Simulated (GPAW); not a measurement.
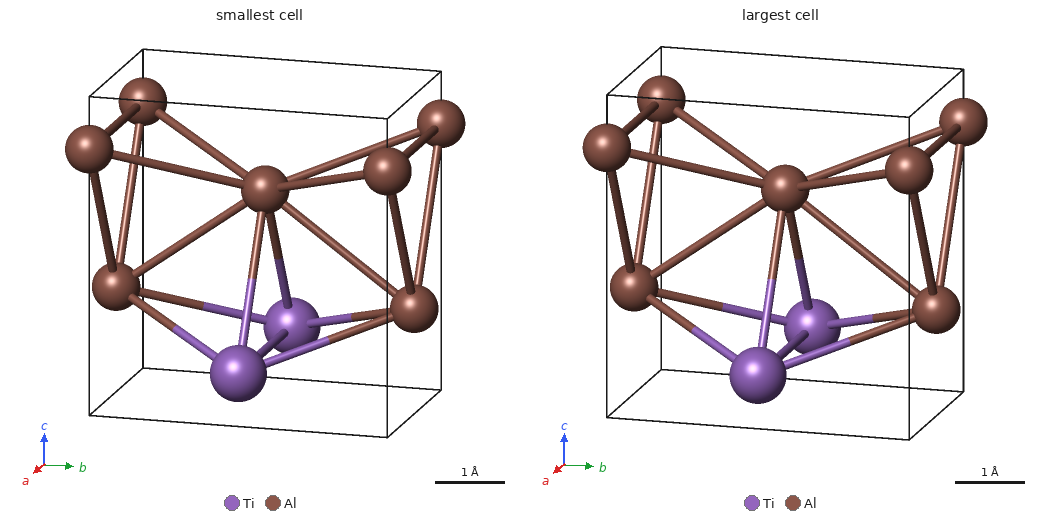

TiAl3, space group Pmm2 (No. 25), relaxed (cell and atoms, zero pressure) with five choices of dispersion term on top of PBEsol; the smallest and the largest of the relaxed conventional cells are drawn to one scale (sticks follow a distance rule). The start was a structure listed in the Materials Project. It needn't be the stable form of this composition.

Alike in all runs: GPAW 26.7.0; functional PBEsol; potentials PAW data sets generated in the run's folder for this functional; cutoff 600 eV; k mesh 7 × 4 × 4 on the run's cell of 4 atoms; occupations fermi-dirac, width 0.05 eV; no spin polarisation; no spin-orbit coupling. All runs are metallic.

| level | volume (Å³/atom) | a (Å) | b (Å) | c (Å) |
| --- | --- | --- | --- | --- |
| D3(BJ)-ATM | 15.35 | 2.816 | 4.531 | 4.813 |
| D3(BJ) | 15.27 | 2.811 | 4.522 | 4.805 |
| D3 | 15.47 | 2.822 | 4.548 | 4.823 |
| none | ? | ? | ? | ? |
| D4 | 15.60 | 2.832 | 4.555 | 4.837 |

Question: What does none give?

Answer: Volume 15.87 Å³/atom; a 2.848 Å; b 4.583 Å; c 4.864 Å. That is the largest volume of all.

Question: Order the levels by the relaxed volume, smallest first.

Answer: D3(BJ) (15.27 Å³/atom), D3(BJ)-ATM (15.35 Å³/atom), D3 (15.47 Å³/atom), D4 (15.60 Å³/atom), none (15.87 Å³/atom). Rows within a few tenths of a per cent can't be told apart.

Caveat: the grids may change between steps; pairwise dispersion terms can overbind metals strongly.

Run times: 5 timed runs behind this (inputs of 4 atoms) took 4.5 to 4.8 min of wall time each (median 4.7 min), on one thread of Arm Neoverse V1. Of these: PBEsol cell relaxation, 4.5 min; PBEsol+D3(BJ) cell relaxation, 4.6 min; PBEsol+D3 cell relaxation, 4.7 min; PBEsol+D4 cell relaxation, 4.8 min. This isn't a like-for-like benchmark. The hosts were shared with other jobs.
